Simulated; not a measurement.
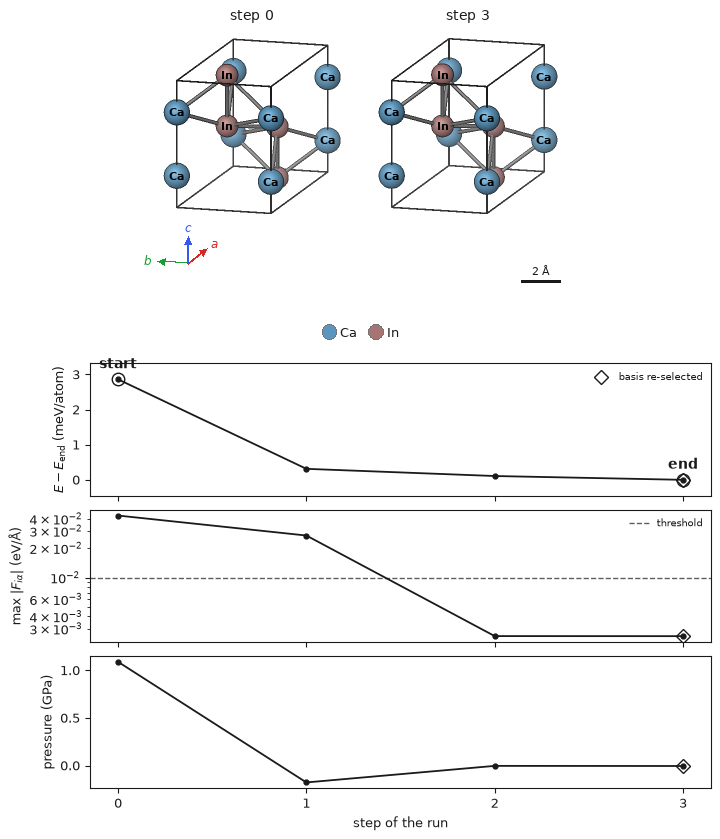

First and last geometry of a relaxation of solid CaIn2 (built on the database_194 type), with the history of the run. The picture is a ball-and-stick view of the cell of the calculation, seen from a free direction.

Case: structure listed in a database for this formula (P6_3/mmc, No. 194).

Computed with an electronic-structure code, DFT PBE, scalar-relativistic, plane waves, PAW. Settings: plane-wave cutoff 420 eV; k-point mesh 12 × 12 × 6; occupations gaussian; smearing width 0.1 eV; no spin polarisation; cell and atoms relaxed; force threshold 0.01 eV/Å; at most 80 steps.

What do the curves and the structures tell?

It converged. The largest moves relative to the cell, 0.010 Å, are those of In atoms. Ca stays in place. The volume changes by +2.4 %, with a = b 4.903 → 4.962 Å (+1.2 %), c unchanged at 7.811 Å. Some distances before and after: Ca–In 3.235 → 3.270 Å, In–In 2.935 → 2.962 Å, In–In 3.133 → 3.153 Å. The space group stays P6_3/mmc (No. 194). Over 2 accepted moves (3 points after the start) the energy falls by 2.9 meV per atom. Largest force component: 0.043 eV/Å at the start, 0.0025 eV/Å at the end. Pressure: 1.09 GPa at the start and 0.00 GPa at the end. At 1 point the geometry stayed and the basis and grid were re-selected for the new cell (energy shift of 0.1 meV per atom at most each time).

The PBE cell relaxation behind this (6 atoms in its input) needed 65 s on one thread of Intel Xeon 6975P-C (Granite Rapids), with a peak memory of 0.72 GiB. The command was `dft run input.yaml --threads 1 --pin off --max-ram 2560MiB --backend cpu --events-out ev --progress --plain --runs-dir out`. The host was shared, so the time is rough. The program was a development build.
